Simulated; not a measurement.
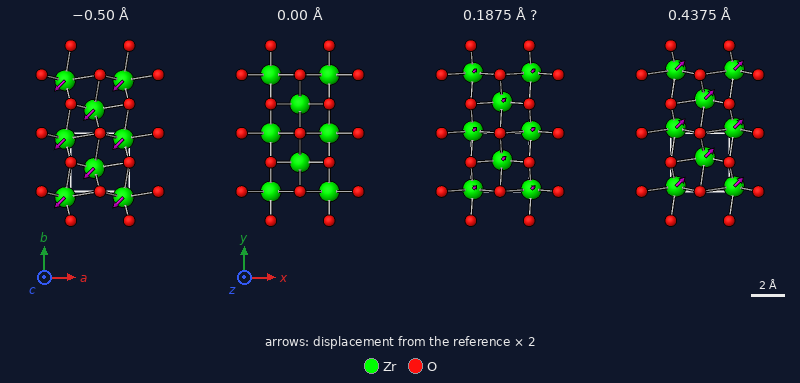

Crystalline ZrO2 (P4_2/nmc): the whole Zr sublattice is shifted rigidly, along Cartesian [1 1 0], all else fixed. A ball-and-stick model of the cell of the calculation, repeated 1 × 2 × 2 with one cell outlined, seen along the c axis. Purple arrows: displacements from the reference.

These are results of DFT PBE, scalar-relativistic, plane waves, PAW, not measurements. Settings: plane-wave cutoff 420 eV; k-point mesh 6 × 6 × 4; occupations gaussian; smearing width 0.05 eV; no spin polarisation. Energies (free energies at the smearing named) are counted from the relaxed crystal.

```json
{"displacement (Å)": "−0.5000", "energy change (eV/cell)": "2.63"}
{"displacement (Å)": "−0.2500", "energy change (eV/cell)": "0.53"}
{"displacement (Å)": "0.0000", "energy change (eV/cell)": "0.00"}
{"displacement (Å)": "0.0625", "energy change (eV/cell)": "0.03"}
{"displacement (Å)": "0.1250", "energy change (eV/cell)": "0.12"}
{"displacement (Å)": "0.1875", "energy change (eV/cell)": "?"}
{"displacement (Å)": "0.3125", "energy change (eV/cell)": "0.88"}
{"displacement (Å)": "0.3750", "energy change (eV/cell)": "1.34"}
{"displacement (Å)": "0.4375", "energy change (eV/cell)": "1.92"}
```

### One row is withheld. What is its energy?

A straight line between the two neighbours gives 0.37 eV/cell. A cubic through the four nearest rows (0.0625, 0.1250, 0.3125, 0.3750) gives, with Lagrange weights, (−0.3000)(0.03) + (1.0000)(0.12) + (0.5000)(0.88) + (−0.2000)(1.34) = 0.28 eV/cell. The calculation gives 0.29 eV/cell, so the cubic is 0.01 eV/cell too low and the straight line 0.08 eV/cell too high, as the curve bends upwards here.

The whole profile:

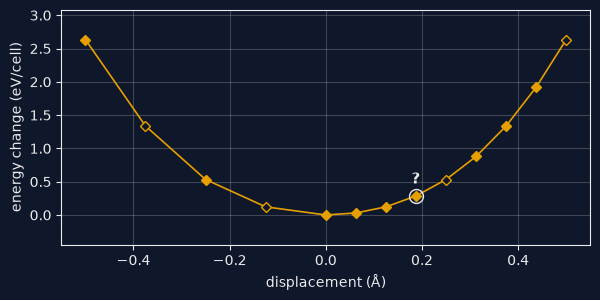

Timing: 9 of the runs behind this (PBE single point; inputs of 6 atoms) needed 1.1 to 9.4 s of wall time each (median 6.5 s), on 1 to 2 threads of Arm Neoverse V1 or Intel Xeon Platinum 8488C (Sapphire Rapids). Launch command of the longest: `dft run input.yaml --threads 1 --pin off --max-ram 2560MiB --backend cpu --events-out ev --progress --plain --runs-dir out`. The hosts were shared with other jobs. The program was a development build.
